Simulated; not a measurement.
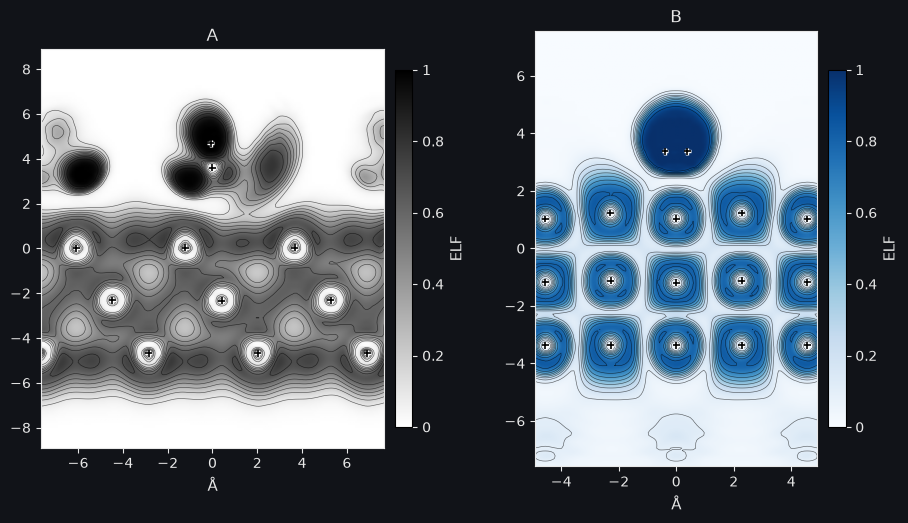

The electron localisation function of 2 systems, each on a plane through atoms (crosses mark nuclei in the plane).

Method: DFT PBE+D3(BJ), scalar-relativistic, plane waves, PAW.

System 1: Zr6HN6 (slab), the (110) plane of the calculation cell, a cut from vacuum to vacuum. Relaxed with some atoms or directions held in place (force components of up to 1.3 eV/Å remain).

System 2: Al27TeH6C2 (slab), the (110) plane of the calculation cell, a cut from vacuum to vacuum. Computed without spin polarisation.

```cif
data_structure
_symmetry_space_group_name_H-M 'P 1'
_symmetry_Int_Tables_number 1
_cell_length_a 8.4486
_cell_length_b 8.4486
_cell_length_c 24.7661
_cell_angle_alpha 90.000
_cell_angle_beta 90.000
_cell_angle_gamma 120.000
_cell_volume 1530.95
loop_
_atom_site_label
_atom_site_type_symbol
_atom_site_fract_x
_atom_site_fract_y
_atom_site_fract_z
_atom_site_occupancy
Al1 Al 0.22222 0.11111 0.32302 1
Al2 Al 0.22222 0.44444 0.32302 1
Al3 Al 0.22222 0.77778 0.32302 1
Al4 Al 0.55556 0.11111 0.32302 1
Al5 Al 0.55556 0.44444 0.32302 1
Al6 Al 0.55556 0.77778 0.32302 1
Al7 Al 0.88889 0.11111 0.32302 1
Al8 Al 0.88889 0.44444 0.32302 1
Al9 Al 0.88889 0.77778 0.32302 1
Al10 Al 0.44515 0.22212 0.41841 1
Al11 Al 0.44718 0.55751 0.41913 1
Al12 Al 0.44463 0.88937 0.41902 1
Al13 Al 0.77735 0.22136 0.41895 1
Al14 Al 0.77703 0.55661 0.41882 1
Al15 Al 0.77627 0.88681 0.41906 1
Al16 Al 0.11226 0.22193 0.41865 1
Al17 Al 0.11285 0.55655 0.41887 1
Al18 Al 0.11185 0.88894 0.41825 1
Al19 Al 0.66765 0.33225 0.51413 1
Al20 Al 0.66806 0.66577 0.51486 1
Al21 Al 0.66873 0.99999 0.51387 1
Al22 Al 0.00163 0.33299 0.51384 1
Al23 Al 0.00080 0.66585 0.51305 1
Al24 Al 0.00183 0.99979 0.51387 1
Al25 Al 0.33449 0.33260 0.51333 1
Al26 Al 0.33426 0.66595 0.51480 1
Al27 Al 0.33285 0.99980 0.51937 1
C1 C 0.40203 0.23478 0.65798 1
Te1 Te 0.37098 0.97639 0.63102 1
C2 C 0.08898 0.82554 0.65778 1
H1 H 0.38977 0.23348 0.70203 1
H2 H 0.53746 0.34184 0.64480 1
H3 H 0.29632 0.25274 0.63802 1
H4 H 0.08364 0.84149 0.70150 1
H5 H 0.03758 0.68230 0.64696 1
H6 H 0.01257 0.87830 0.63576 1
```

> Match each panel to its system.

Panel A is system 2, Al27TeH6C2: the plane holds Al, C and H. C–H (1.10 Å): the ELF climbs to about 1 towards the hydrogen, as it does in any bond to H: a covalent bond by its length. Panel B is system 1, Zr6HN6: the plane holds Zr, N and H. H–H (0.77 Å): the ELF is about 1 at the midpoint.

Timing: of two timed runs behind this (PBE+D3(BJ) relaxation; inputs of 26 to 36 atoms), the shorter needed 6.8 min of wall time and the longer 13 min, on 4 threads of AMD EPYC 7R43 (Zen 3) or Intel Xeon Platinum 8488C (Sapphire Rapids). Launch command: `dft run input.yaml --threads 4 --pin off --max-ram 10240MiB --backend cpu --events-out ev --progress --plain --runs-dir out`. The hosts were shared, so the times are rough. The program was a development build.
